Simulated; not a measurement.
# AlCu$_{3}$: a changed input and its effect

System: AlCu$_{3}$ (4 atoms in the cell).
Method of run A: DFT PBE, scalar-relativistic, plane waves, PAW, PAW set soft_1, no spin polarisation.

The structure derives from a Materials Project entry. Text and figures count atoms from 1; the logs count them from 0 in places.

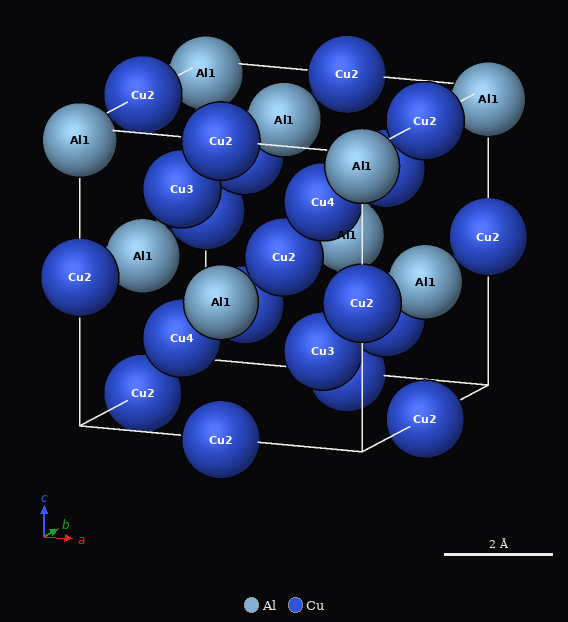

**Figure 1.** The structure (spheres-only view of the cell 4 times as large as that of the calculation, set on its symmetry axes, seen slightly off an axis; atoms are numbered from 1 in the order of the input). An atom can appear more than once, as a periodic image.

The input, run A:
```yaml
crystal:
  lattice:
    - [0.0, 2.8582519524, 3.0632594262]
    - [2.8582519524, 0.0, 3.0632594262]
    - [2.8582519524, 2.8582519524, 0.0]
  atoms:
    - { symbol: Al, position: [-0.0420284677, 0.0420284677, -0.0420284677] }
    - { symbol: Cu, position: [0.4976395762, 0.5023604238, 0.4976395762] }
    - { symbol: Cu, position: [0.2601028248, 0.2398971752, 0.2601028248] }
    - { symbol: Cu, position: [0.7601028248, 0.7398971752, 0.7601028248] }
basis:
  ecutwfc: 520.0
kpoints:
  mp_grid: { grid: [12, 12, 12] }
hamiltonian:
  xc: pbe
  pseudopotentials: { kind: paw, paw: { folder: soft_1 } }
scf:
  occupations: { method: gaussian, width: 0.15 }
output:
  forces: true
  stress: true
  eigenvalues: true
```

Command:
```bash
dft run input.yaml --threads 2 --pin off --max-ram 4096MiB --backend cpu --events-out ev --progress --plain --runs-dir out
```

Hardware: 2 threads of Arm Neoverse N1, 98 GiB of memory available, shared host.

Output, shortened to warnings, some set-up lines, iterations and results (run A):
```
Basis set: ecut = 520 eV, 1339 PW (Γ), exchange–correlation on 64×64×64 points (8 copies of the dense FFT grid, shifted against one another)
Symmetry: 4 space group operations
k-points: 280 of 1728 (time reversal used)
Initial density: superposition of atomic densities (chi_scale 0.1, normalization cell, long waves kept (reshape's long-wave potential 0.00 eV rms))
[...]
SCF iter   1: F=—  HF=-20417.745193 eV  |F-HF|=—  |Δ(HF+E_count)|=         —  Δρ=2.87e-1  dr2=2.71e1  ethr=3.10e-3  ⟨swp⟩=4.7  Hψ=33902  notcnv=0
SCF iter   2: F=—  HF=-20414.255679 eV  |F-HF|=—  |Δ(HF+E_count)|=    3.49e0  Δρ=7.69e-2  dr2=2.70e0  ethr=3.10e-3  ⟨swp⟩=2.0  Hψ=21737  notcnv=0  defer=349
SCF iter   3: F=—  HF=-20413.608020 eV  |F-HF|=—  |Δ(HF+E_count)|=   6.48e-1  Δρ=4.92e-2  dr2=1.12e0  ethr=3.10e-3  ⟨swp⟩=2.0  Hψ=13416  notcnv=0  defer=362
SCF iter   4: F=—  HF=-20413.425322 eV  |F-HF|=—  |Δ(HF+E_count)|=   1.83e-1  Δρ=1.02e-2  dr2=5.59e-2  ethr=1.87e-3  ⟨swp⟩=2.0  Hψ=14926  notcnv=0  defer=362
SCF iter   5: F=—  HF=-20413.463439 eV  |F-HF|=—  |Δ(HF+E_count)|=   3.81e-2  Δρ=7.63e-3  dr2=1.66e-2  ethr=9.31e-5  ⟨swp⟩=2.0  Hψ=18439  notcnv=0  defer=365
SCF iter   6: F=—  HF=-20413.458979 eV  |F-HF|=—  |Δ(HF+E_count)|=   4.46e-3  Δρ=1.40e-3  dr2=6.82e-4  ethr=2.76e-5  ⟨swp⟩=2.0  Hψ=16001  notcnv=0  defer=365
SCF iter   7: F=—  HF=-20413.460337 eV  |F-HF|=—  |Δ(HF+E_count)|=   1.36e-3  Δρ=5.89e-4  dr2=1.91e-4  ethr=1.14e-6  ⟨swp⟩=2.0  Hψ=18143  notcnv=0  defer=365
SCF iter   8: F=—  HF=-20413.460298 eV  |F-HF|=—  |Δ(HF+E_count)|=   3.91e-5  Δρ=1.32e-4  dr2=1.30e-5  ethr=3.18e-7  ⟨swp⟩=2.0  Hψ=14053  notcnv=0  defer=365
SCF iter   9: F=—  HF=-20413.460288 eV  |F-HF|=—  |Δ(HF+E_count)|=   9.22e-6  Δρ=3.61e-5  dr2=8.05e-7  ethr=2.17e-8  ⟨swp⟩=2.0  Hψ=14591  notcnv=0  defer=365
SCF iter  10: F=—  HF=-20413.460288 eV  |F-HF|=—  |Δ(HF+E_count)|=   2.82e-7  Δρ=9.35e-6  dr2=2.56e-8  ethr=1.67e-10  ⟨swp⟩=9.4  Hψ=45949  notcnv=0
SCF iter  11: F=-20413.460288 eV  HF=-20413.460288 eV  |F-HF|=2.42e-8  |Δ(HF+E_count)|=   6.42e-9  Δρ=4.55e-6  dr2=7.21e-9  ethr=4.27e-11  ⟨swp⟩=3.0  Hψ=28081  notcnv=0
SCF 1 converged in 11 iterations: F = -20413.460288 eV  dr2 = 7.21e-9
SCF converged after 11 iterations
Free energy (F): -20413.460288 eV
Harris-Foulkes:  -20413.460288 eV  (|F-HF|=2.42e-8)
Internal energy: -20413.447326 eV  (E = F + TS)
E sigma→0 (E₀):  -20413.453807 eV
Entropy (-TS):   -0.012962 eV (-3.241 meV/atom)
Fermi energy:    14.419548 eV
--- Per-component energies (eV) ---
  E_band       = -1210.095250
  E_kinetic    = 809.118808
  E_local      = -15463.496959  (includes V_loc(G=0)·N_el)
  E_nonlocal   = 2678.643184
  E_hartree    = 6645.323662
  E_xc         = -245.984686
  E_vxc        = -298.194490  (∫ρ·V_xc dr)
  E_paw        = -5913.787699  (= ΣΔE_a)
  E_vpaw       = -2226.815601  (= ΣTr[D̂ρ^β])
  E_aug_tail   = 0.001068  (compensation charges beyond the density's cutoff)
  E_ewald      = -8923.264704
  E_smearing   = -0.012962  (= −TS)
  E_closure    = 0.000000  (closes the sum)
  Σ components = -20413.460288   (vs F -20413.460288, Δ=0.00e0)
--- Forces (eV/Å), atoms counted from 1 ---
  atom   1  Al     0.00000000     1.86150689     0.00000000
  atom   2  Cu     0.00000000     0.12780807     0.00000000
  atom   3  Cu    -0.00000000    -0.99465052     0.00000000
  atom   4  Cu     0.00000000    -0.99465052     0.00000000
  max |Σ_I F_I| component: 1.39e-5 eV/Å
--- Stress (GPa, compression-positive) ---
        3.323279       0.000000       0.000000
        0.000000       1.864170       0.000000
        0.000000       0.000000       4.158449
  P = ⅓ Tr σ = 3.1153 GPa (31.153 kbar)
```

For run B the input was changed thus:
```diff
-basis:
-  ecutwfc: 520.0
+  eigensolver: { kind: davidson }
```

What does this change do to the results?

The free energy of run B is 1.8 meV per atom higher, which measures how much it depends on this numerical setting. More plane waves can only lower the energy of a fixed Hamiltonian, so the higher cutoff gives the lower value. The number of SCF iterations is the same. The plane waves at Γ go from 1339 to 967.

Output, shortened to warnings, some set-up lines, iterations and results (run B):
```
Basis set: ecut = 420 eV, 967 PW (Γ), exchange–correlation on 60×60×60 points (8 copies of the dense FFT grid, shifted against one another)
Symmetry: 4 space group operations
k-points: 280 of 1728 (time reversal used)
Initial density: superposition of atomic densities (chi_scale 0.1, normalization cell, long waves kept (reshape's long-wave potential 0.00 eV rms))
[...]
SCF iter   1: F=—  HF=-20417.695349 eV  |F-HF|=—  |Δ(HF+E_count)|=         —  Δρ=2.88e-1  dr2=2.73e1  ethr=1.00e-1  ⟨swp⟩=4.6  Hψ=27741  notcnv=0
SCF iter   2: F=—  HF=-20414.217395 eV  |F-HF|=—  |Δ(HF+E_count)|=    3.48e0  Δρ=8.04e-2  dr2=2.92e0  ethr=4.53e-3  ⟨swp⟩=3.0  Hψ=41217  notcnv=0  defer=1
SCF iter   3: F=—  HF=-20413.569926 eV  |F-HF|=—  |Δ(HF+E_count)|=   6.47e-1  Δρ=4.04e-2  dr2=8.25e-1  ethr=4.53e-3  ⟨swp⟩=2.1  Hψ=20181  notcnv=0  defer=5
SCF iter   4: F=—  HF=-20413.432120 eV  |F-HF|=—  |Δ(HF+E_count)|=   1.38e-1  Δρ=8.90e-3  dr2=4.63e-2  ethr=1.38e-3  ⟨swp⟩=3.3  Hψ=21081  notcnv=0  defer=44
SCF iter   5: F=—  HF=-20413.456174 eV  |F-HF|=—  |Δ(HF+E_count)|=   2.41e-2  Δρ=6.65e-3  dr2=1.25e-2  ethr=7.72e-5  ⟨swp⟩=3.1  Hψ=24785  notcnv=0  defer=2
SCF iter   6: F=—  HF=-20413.452633 eV  |F-HF|=—  |Δ(HF+E_count)|=   3.54e-3  Δρ=1.39e-3  dr2=6.77e-4  ethr=2.08e-5  ⟨swp⟩=3.0  Hψ=22377  notcnv=0  defer=1
SCF iter   7: F=—  HF=-20413.453148 eV  |F-HF|=—  |Δ(HF+E_count)|=   5.16e-4  Δρ=8.79e-4  dr2=2.32e-4  ethr=1.13e-6  ⟨swp⟩=3.0  Hψ=25339  notcnv=0
SCF iter   8: F=—  HF=-20413.453116 eV  |F-HF|=—  |Δ(HF+E_count)|=   3.25e-5  Δρ=1.11e-4  dr2=1.12e-5  ethr=3.86e-7  ⟨swp⟩=2.0  Hψ=18564  notcnv=0
SCF iter   9: F=—  HF=-20413.453112 eV  |F-HF|=—  |Δ(HF+E_count)|=   3.60e-6  Δρ=4.03e-5  dr2=6.91e-7  ethr=1.86e-8  ⟨swp⟩=3.0  Hψ=23579  notcnv=0
SCF iter  10: F=—  HF=-20413.453112 eV  |F-HF|=—  |Δ(HF+E_count)|=   1.95e-7  Δρ=1.26e-5  dr2=5.36e-8  ethr=1.15e-9  ⟨swp⟩=3.2  Hψ=25893  notcnv=0
SCF iter  11: F=-20413.453112 eV  HF=-20413.453112 eV  |F-HF|=1.04e-8  |Δ(HF+E_count)|=   5.65e-8  Δρ=5.15e-6  dr2=9.24e-9  ethr=8.94e-11  ⟨swp⟩=3.0  Hψ=26397  notcnv=0
SCF 1 converged in 11 iterations: F = -20413.453112 eV  dr2 = 9.24e-9
  Residual-converged pass: ⟨swp⟩=2.0  Hψ=15413  notcnv=0  max |occ|·‖R‖ = 6.6e-6 eV (tolerance 6.7e-6 eV)  dr2=9.17e-9  dr2_onsite=6.20e-9  max |Δocc| = 2.4e-9
SCF converged after 11 iterations
Free energy (F): -20413.453112 eV
Harris-Foulkes:  -20413.453112 eV  (|F-HF|=1.04e-8)
Internal energy: -20413.440144 eV  (E = F + TS)
E sigma→0 (E₀):  -20413.446628 eV
Entropy (-TS):   -0.012968 eV (-3.242 meV/atom)
Fermi energy:    14.423554 eV
--- Per-component energies (eV) ---
  E_band       = -1209.762219
  E_kinetic    = 809.920405
  E_local      = -15460.932377  (includes V_loc(G=0)·N_el)
  E_nonlocal   = 2675.006144
  E_hartree    = 6643.182552
  E_xc         = -246.164048
  E_vxc        = -298.427519  (∫ρ·V_xc dr)
  E_paw        = -5911.191001  (= ΣΔE_a)
  E_vpaw       = -2221.709914  (= ΣTr[D̂ρ^β])
  E_aug_tail   = 0.002885  (compensation charges beyond the density's cutoff)
  E_ewald      = -8923.264704
  E_smearing   = -0.012968  (= −TS)
  E_closure    = -0.000000  (closes the sum)
  Σ components = -20413.453112   (vs F -20413.453112, Δ=0.00e0)
--- Forces (eV/Å), atoms counted from 1 ---
  atom   1  Al     0.00000000     1.86145090     0.00000000
  atom   2  Cu     0.00000000     0.12819101     0.00000000
  atom   3  Cu     0.00000000    -0.99480714    -0.00000000
  atom   4  Cu    -0.00000000    -0.99480714    -0.00000000
  max |Σ_I F_I| component: 2.76e-5 eV/Å
--- Stress (GPa, compression-positive) ---
        3.321505       0.000000       0.000000
        0.000000       1.864051       0.000000
        0.000000       0.000000       4.159833
  P = ⅓ Tr σ = 3.1151 GPa (31.151 kbar)
```

The two runs side by side:

```csv
quantity,run A,run B
outcome,converged,converged
free energy per atom (eV),−5103.3651,−5103.3633
"energy per atom, smearing taken to zero (eV)",−5103.3635,−5103.3617
gap on the mesh (eV),0.00,0.00
pressure (GPa),3.12,3.12
largest force (eV/Å),1.862,1.861
SCF iterations,11,11
irreducible k-points,280,280
plane waves at Γ,1339,967
wall time (shared host),77 s,81 s
```
